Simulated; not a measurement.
# WB$_{2}$: band-structure calculation (part 2 of 2)

The same run, continued: WB$_{2}$ (slab, 18 atoms in the cell); DFT PBE, spin-orbit coupling, plane waves, PAW; cutoff 420 eV, 12×8×1 k-mesh, Gaussian smearing of 0.1 eV. The structure derives from an entry of the Crystallography Open Database. It belongs to a series of runs on one base structure; here: bands of the relaxed slab with spin-orbit coupling.

Geometry of the input (Å; fractional positions):
```
3.0198  0.0000  0.0000
-1.5099  4.2625  0.0000
0.0000  0.0000  26.0142
B  0.3490  0.7011  0.2912
W  0.6354  0.2708  0.3087
B  0.9268  0.8557  0.2891
B  0.0645  0.1277  0.3694
W  0.3470  0.7134  0.3834
B  0.6402  0.2767  0.3933
B  0.7769  0.5578  0.4464
W  0.0925  0.1281  0.4611
B  0.3408  0.6861  0.4740
B  0.4767  0.9489  0.5260
W  0.7250  0.5069  0.5389
B  0.0406  0.0773  0.5536
B  0.1773  0.3583  0.6067
W  0.4705  0.9216  0.6166
B  0.7530  0.5073  0.6306
B  0.8907  0.7793  0.7109
W  0.1821  0.3642  0.6913
B  0.4685  0.9339  0.7088
```

Output, continued:
```
  k-point 0: bands = ["-67.7464", "-67.7464", "-67.7232", "-67.7232", "-67.4843", "-67.4843", "-67.4843", "-67.4843", "-67.2770", "-67.2770", "-67.2770", "-67.2770", "-39.2486", "-39.2486", "-39.1762", "-39.1762", "-38.9493", "-38.9493", "-38.9481", "-38.9481", "-38.7082", "-38.7082", "-38.7082", "-38.7082", "-29.7347", "-29.7347", "-29.5737", "-29.5737", "-29.4391", "-29.4391", "-29.3747", "-29.3747", "-29.3547", "-29.3547", "-29.2659", "-29.2659", "-29.0861", "-29.0861", "-29.0792", "-29.0792",
      "-29.0302", "-29.0302", "-29.0257", "-29.0257", "-28.8099", "-28.8099", "-28.8097", "-28.8097", "-8.3474", "-8.3474", "-7.2946", "-7.2946", "-6.1601", "-6.1601", "-5.3391", "-5.3391", "-4.5950", "-4.5950", "-4.5542", "-4.5542", "-1.7107", "-1.7107", "-1.0068", "-1.0068", "-0.1168", "-0.1168", "0.3467", "0.3467", "0.4730", "0.4730", "0.5755", "0.5755", "0.8695", "0.8695", "1.0670", "1.0670", "1.2644", "1.2644", "1.4519", "1.4519",
      "1.8537", "1.8537", "1.9314", "1.9314", "2.0218", "2.0218", "2.0813", "2.0813", "2.2131", "2.2131", "2.5695", "2.5695", "2.9379", "2.9379", "2.9935", "2.9935", "3.0233", "3.0233", "3.1641", "3.1641", "3.1758", "3.1758", "3.5556", "3.5556", "3.6403", "3.6403", "3.7958", "3.7958", "3.8162", "3.8162", "6.3163", "6.3163", "6.5816", "6.5816", "7.3067", "7.3067", "7.3076", "7.3076", "7.4879", "7.4879",
      "7.5760", "7.5760", "7.6985", "7.6985", "7.8401", "7.8401", "8.2380", "8.2380", "8.7803", "8.7803", "8.7873", "8.7873", "9.0310", "9.0310", "9.2261", "9.2261", "9.3331", "9.3331", "9.5523", "9.5523", "9.6890", "9.6890", "9.7371", "9.7371", "9.9408", "9.9408", "10.0976", "10.0976", "10.2375", "10.2375", "10.6687", "10.6687", "10.7791", "10.7791", "10.8702", "10.8702", "11.1604", "11.1604", "11.3436", "11.3436",
      "11.4343", "11.4343", "11.5576", "11.5576", "11.5898", "11.5898", "11.8994", "11.8994", "11.9448", "11.9448", "12.1953", "12.1953", "12.4094", "12.4094", "12.5584", "12.5584", "12.6314", "12.6314", "12.7214", "12.7214", "12.9949", "12.9949", "13.1762", "13.1762", "13.6419", "13.6419", "14.0549", "14.0549", "14.1542", "14.1542", "14.3522", "14.3522", "14.5608", "14.5608", "14.6735", "14.6735", "14.6868", "14.6868", "14.8130", "14.8130",
      "15.1819", "15.1819", "15.5043", "15.5043"]
  k-point 1: bands = ["-67.7461", "-67.7461", "-67.7235", "-67.7235", "-67.4843", "-67.4843", "-67.4843", "-67.4843", "-67.2771", "-67.2771", "-67.2771", "-67.2771", "-39.2470", "-39.2470", "-39.1773", "-39.1773", "-38.9493", "-38.9493", "-38.9482", "-38.9482", "-38.7093", "-38.7093", "-38.7088", "-38.7088", "-29.7293", "-29.7293", "-29.5808", "-29.5808", "-29.4376", "-29.4376", "-29.3880", "-29.3880", "-29.3451", "-29.3451", "-29.2632", "-29.2632", "-29.1002", "-29.1002", "-29.0871", "-29.0871",
      "-29.0234", "-29.0234", "-29.0184", "-29.0184", "-28.8089", "-28.8089", "-28.8081", "-28.8081", "-8.2058", "-8.2058", "-7.1628", "-7.1628", "-6.0516", "-6.0516", "-5.2751", "-5.2751", "-4.5396", "-4.5396", "-4.4247", "-4.4247", "-2.1575", "-2.1575", "-0.9950", "-0.9950", "-0.7595", "-0.7595", "0.0545", "0.0545", "0.5870", "0.5870", "0.6721", "0.6721", "0.9080", "0.9080", "1.0741", "1.0741", "1.3359", "1.3359", "1.5282", "1.5282",
      "1.7068", "1.7068", "1.9897", "1.9897", "2.1240", "2.1240", "2.1835", "2.1835", "2.2988", "2.2988", "2.4980", "2.4980", "2.7654", "2.7654", "3.0281", "3.0281", "3.1238", "3.1238", "3.1693", "3.1693", "3.3132", "3.3132", "3.5835", "3.5835", "3.8007", "3.8007", "3.9452", "3.9452", "4.2811", "4.2811", "6.0249", "6.0249", "6.6230", "6.6230", "6.8081", "6.8082", "7.0065", "7.0065", "7.2377", "7.2377",
      "7.4915", "7.4915", "7.8219", "7.8219", "7.9560", "7.9560", "8.0877", "8.0877", "8.5054", "8.5054", "8.7247", "8.7247", "8.8060", "8.8060", "9.0156", "9.0156", "9.2135", "9.2135", "9.3192", "9.3192", "9.4279", "9.4279", "9.5529", "9.5529", "9.7012", "9.7012", "9.8599", "9.8599", "10.1382", "10.1382", "10.3145", "10.3145", "10.4654", "10.4654", "10.5956", "10.5956", "10.8861", "10.8861", "11.1960", "11.1960",
      "11.4225", "11.4225", "11.5863", "11.5863", "11.6553", "11.6553", "12.0251", "12.0251", "12.3972", "12.3972", "12.6088", "12.6088", "12.7530", "12.7531", "12.8729", "12.8729", "13.0071", "13.0071", "13.1933", "13.1933", "13.3782", "13.3782", "13.5810", "13.5810", "13.6758", "13.6758", "13.9772", "13.9772", "14.3880", "14.3880", "14.5375", "14.5375", "14.6815", "14.6815", "14.7362", "14.7362", "14.9804", "14.9804", "15.2143", "15.2143",
      "15.2922", "15.2922", "15.7300", "15.7300"]
  k-point 2: bands = ["-67.7452", "-67.7452", "-67.7242", "-67.7242", "-67.4842", "-67.4842", "-67.4842", "-67.4842", "-67.2772", "-67.2772", "-67.2772", "-67.2772", "-39.2428", "-39.2428", "-39.1803", "-39.1803", "-38.9492", "-38.9492", "-38.9484", "-38.9484", "-38.7114", "-38.7114", "-38.7108", "-38.7108", "-29.7151", "-29.7151", "-29.5964", "-29.5964", "-29.4442", "-29.4442", "-29.3984", "-29.3984", "-29.3356", "-29.3356", "-29.2561", "-29.2561", "-29.1246", "-29.1246", "-29.1068", "-29.1068",
      "-29.0114", "-29.0114", "-29.0063", "-29.0063", "-28.8060", "-28.8060", "-28.8049", "-28.8049", "-7.7973", "-7.7973", "-6.7877", "-6.7877", "-5.8023", "-5.8023", "-5.1565", "-5.1565", "-4.3634", "-4.3634", "-4.1266", "-4.1266", "-2.7539", "-2.7539", "-1.8534", "-1.8534", "-1.2490", "-1.2490", "-0.6196", "-0.6196", "0.1729", "0.1729", "0.7949", "0.7949", "0.9496", "0.9496", "1.0547", "1.0547", "1.4140", "1.4140", "1.6959", "1.6959",
      "1.8834", "1.8834", "2.0233", "2.0233", "2.2044", "2.2044", "2.2592", "2.2592", "2.3546", "2.3546", "2.5162", "2.5162", "2.6548", "2.6548", "3.0843", "3.0843", "3.4267", "3.4267", "3.4722", "3.4722", "3.5797", "3.5797", "3.8558", "3.8558", "4.1072", "4.1072", "4.2591", "4.2591", "4.9765", "4.9765", "5.6920", "5.6920", "6.0100", "6.0100", "6.2848", "6.2848", "6.6761", "6.6761", "6.8878", "6.8878",
      "7.1133", "7.1133", "7.4837", "7.4837", "7.6610", "7.6610", "7.9140", "7.9140", "8.1351", "8.1351", "8.2649", "8.2649", "8.4393", "8.4393", "8.6720", "8.6721", "8.8460", "8.8460", "8.9206", "8.9206", "9.0247", "9.0247", "9.1742", "9.1742", "9.2745", "9.2745", "9.4347", "9.4347", "9.8221", "9.8221", "9.9808", "9.9808", "10.2314", "10.2314", "10.4519", "10.4519", "10.5972", "10.5972", "10.7824", "10.7824",
      "11.3249", "11.3249", "11.8871", "11.8871", "11.9578", "11.9578", "12.1509", "12.1509", "12.4240", "12.4240", "12.9963", "12.9963", "13.0938", "13.0938", "13.2439", "13.2439", "13.5939", "13.5939", "13.8523", "13.8523", "14.0413", "14.0413", "14.2197", "14.2197", "14.3536", "14.3536", "14.5912", "14.5912", "14.6619", "14.6619", "14.8923", "14.8923", "15.0390", "15.0390", "15.3061", "15.3061", "15.4309", "15.4309", "15.7020", "15.7020",
      "16.0377", "16.0377", "16.1972", "16.1972"]
  k-point 49: bands = ["-67.7218", "-67.7218", "-67.7118", "-67.7118", "-67.4667", "-67.4667", "-67.4667", "-67.4667", "-67.2602", "-67.2602", "-67.2602", "-67.2602", "-39.2779", "-39.2779", "-39.2504", "-39.2504", "-39.0033", "-39.0033", "-39.0033", "-39.0033", "-38.7663", "-38.7663", "-38.7663", "-38.7663", "-29.7419", "-29.7419", "-29.7096", "-29.7096", "-29.5695", "-29.5695", "-29.5107", "-29.5107", "-29.3935", "-29.3935", "-29.3697", "-29.3697", "-29.2842", "-29.2842", "-29.2832", "-29.2832",
      "-29.0990", "-29.0990", "-29.0989", "-29.0989", "-28.9947", "-28.9947", "-28.9945", "-28.9945", "-4.8761", "-4.8761", "-4.8685", "-4.8685", "-4.4940", "-4.4940", "-4.3898", "-4.3898", "-3.2473", "-3.2473", "-2.9770", "-2.9770", "-2.8488", "-2.8488", "-2.3201", "-2.3201", "-2.0743", "-2.0743", "-1.9694", "-1.9694", "-1.1954", "-1.1954", "-1.1381", "-1.1381", "-0.4225", "-0.4225", "-0.3777", "-0.3777", "0.1000", "0.1000", "0.5519", "0.5519",
      "1.0043", "1.0043", "1.1094", "1.1094", "1.4269", "1.4269", "1.6950", "1.6950", "1.9144", "1.9144", "2.0258", "2.0258", "2.1910", "2.1910", "2.2812", "2.2812", "2.8637", "2.8637", "3.0654", "3.0654", "3.5512", "3.5512", "3.6238", "3.6238", "4.3319", "4.3319", "4.3388", "4.3388", "5.3886", "5.3886", "5.4555", "5.4555", "6.5851", "6.5851", "6.6788", "6.6788", "7.1236", "7.1236", "7.4794", "7.4794",
      "8.1268", "8.1268", "8.1377", "8.1377", "8.7885", "8.7885", "8.9250", "8.9250", "9.0048", "9.0048", "9.2689", "9.2689", "9.4945", "9.4945", "9.5008", "9.5008", "9.6135", "9.6135", "9.6616", "9.6616", "9.7797", "9.7797", "9.8824", "9.8824", "10.1780", "10.1780", "10.1805", "10.1805", "10.8294", "10.8294", "11.0965", "11.0965", "11.2823", "11.2823", "11.4714", "11.4714", "11.6280", "11.6280", "11.7665", "11.7665",
      "12.3139", "12.3139", "12.4108", "12.4108", "12.6206", "12.6206", "12.8460", "12.8460", "13.0404", "13.0404", "13.1766", "13.1766", "13.3526", "13.3526", "13.6872", "13.6872", "14.1344", "14.1344", "14.4654", "14.4654", "14.5501", "14.5501", "15.0632", "15.0632", "15.2335", "15.2335", "15.4758", "15.4758", "15.7396", "15.7396", "15.8946", "15.8946", "16.0904", "16.0904", "16.2645", "16.2645", "16.3703", "16.3703", "16.6252", "16.6252",
      "16.8608", "16.8608", "17.0659", "17.0659"]
--- Löwdin populations: 18 sites ---
  site symbol       q [e]
     0      B      3.4431
     1      W     13.1180
     2      B      3.2595
     3      B      3.4150
     4      W     13.2164
     5      B      3.3614
     6      B      3.3808
     7      W     13.1957
     8      B      3.3646
     9      B      3.3646
    10      W     13.1957
    11      B      3.3808
    12      B      3.3614
    13      W     13.2164
    14      B      3.4150
    15      B      3.2595
    16      W     13.1180
    17      B      3.4431
  spilling = 0.004091 (of n_electrons = 120.000000)
```

File populations.tsv:
```
# site	symbol	l	j	q
# orbitals = lowdin
# n_electrons = 120.000000
# spilling = 0.004091
0	B	0_2S	0.5	0.801581
0	B	1_2P	0.5	0.889827
0	B	1_2P	1.5	1.751659
1	W	0_5S	0.5	1.943084
1	W	0_6S	0.5	0.407420
1	W	1_5P	0.5	1.995024
1	W	1_5P	1.5	3.984030
1	W	2_5D	1.5	2.073667
1	W	2_5D	2.5	2.714753
2	B	0_2S	0.5	0.809889
2	B	1_2P	0.5	0.820325
2	B	1_2P	1.5	1.629244
3	B	0_2S	0.5	0.762877
3	B	1_2P	0.5	0.892585
3	B	1_2P	1.5	1.759576
4	W	0_5S	0.5	1.938523
4	W	0_6S	0.5	0.379832
4	W	1_5P	0.5	1.996129
4	W	1_5P	1.5	3.987144
4	W	2_5D	1.5	2.101713
4	W	2_5D	2.5	2.813096
5	B	0_2S	0.5	0.701840
5	B	1_2P	0.5	0.893657
5	B	1_2P	1.5	1.765882
6	B	0_2S	0.5	0.697951
6	B	1_2P	0.5	0.899826
6	B	1_2P	1.5	1.783047
7	W	0_5S	0.5	1.938024
7	W	0_6S	0.5	0.352072
7	W	1_5P	0.5	1.996718
7	W	1_5P	1.5	3.989138
7	W	2_5D	1.5	2.092198
7	W	2_5D	2.5	2.827592
8	B	0_2S	0.5	0.693627
8	B	1_2P	0.5	0.895071
8	B	1_2P	1.5	1.775946
9	B	0_2S	0.5	0.693628
9	B	1_2P	0.5	0.895071
9	B	1_2P	1.5	1.775947
10	W	0_5S	0.5	1.938024
10	W	0_6S	0.5	0.352072
10	W	1_5P	0.5	1.996718
10	W	1_5P	1.5	3.989138
10	W	2_5D	1.5	2.092199
10	W	2_5D	2.5	2.827593
11	B	0_2S	0.5	0.697951
11	B	1_2P	0.5	0.899826
11	B	1_2P	1.5	1.783047
12	B	0_2S	0.5	0.701839
12	B	1_2P	0.5	0.893656
12	B	1_2P	1.5	1.765881
13	W	0_5S	0.5	1.938523
13	W	0_6S	0.5	0.379832
13	W	1_5P	0.5	1.996129
13	W	1_5P	1.5	3.987144
13	W	2_5D	1.5	2.101712
13	W	2_5D	2.5	2.813094
14	B	0_2S	0.5	0.762876
14	B	1_2P	0.5	0.892586
14	B	1_2P	1.5	1.759578
15	B	0_2S	0.5	0.809890
15	B	1_2P	0.5	0.820325
15	B	1_2P	1.5	1.629244
16	W	0_5S	0.5	1.943083
16	W	0_6S	0.5	0.407420
16	W	1_5P	0.5	1.995024
16	W	1_5P	1.5	3.984030
16	W	2_5D	1.5	2.073667
16	W	2_5D	2.5	2.714755
17	B	0_2S	0.5	0.801582
17	B	1_2P	0.5	0.889827
17	B	1_2P	1.5	1.751657
```

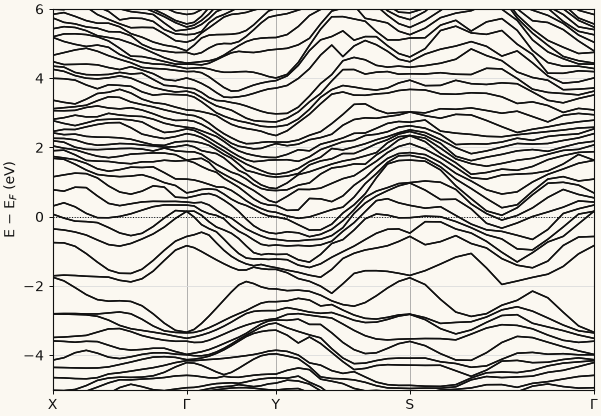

*Band structure along X–Γ–Y–S–Γ, with energies from the Fermi level.*

Bands cross the Fermi level: a metal at this level of theory.

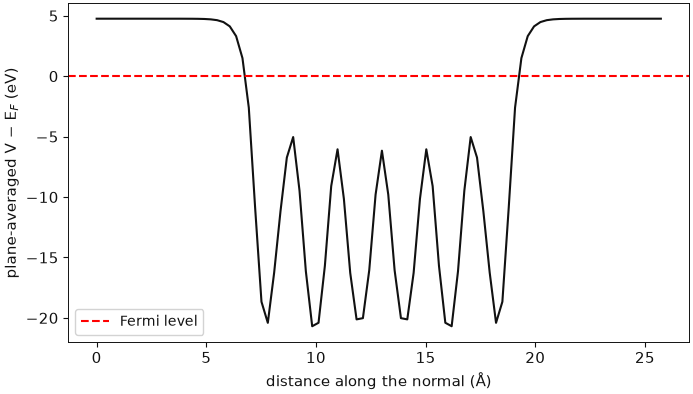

*Plane average of the electrostatic potential energy of an electron across the cell, from the Fermi level.*

The vacuum level lies 4.75 eV above the Fermi level.

Key numbers:

```tsv
quantity	value
outcome	converged
electrons treated	120
free energy	−64328.0436 eV
work function, top face	4.75 eV
work function, bottom face	4.75 eV
Fermi energy	7.154 eV
gap on the k-point mesh	none (metallic)
net moment of the cell	0.00 μB
integrated absolute moment	0.00 μB
work function (upper face)	4.75 eV
largest force (length of the vector)	0.041 eV/Å
wall time	20 min (CPU time 80 min)
peak memory	7.8 GiB
```

Hardware used: 4 threads of Arm Neoverse V2. The host was shared, and the program was a development build.
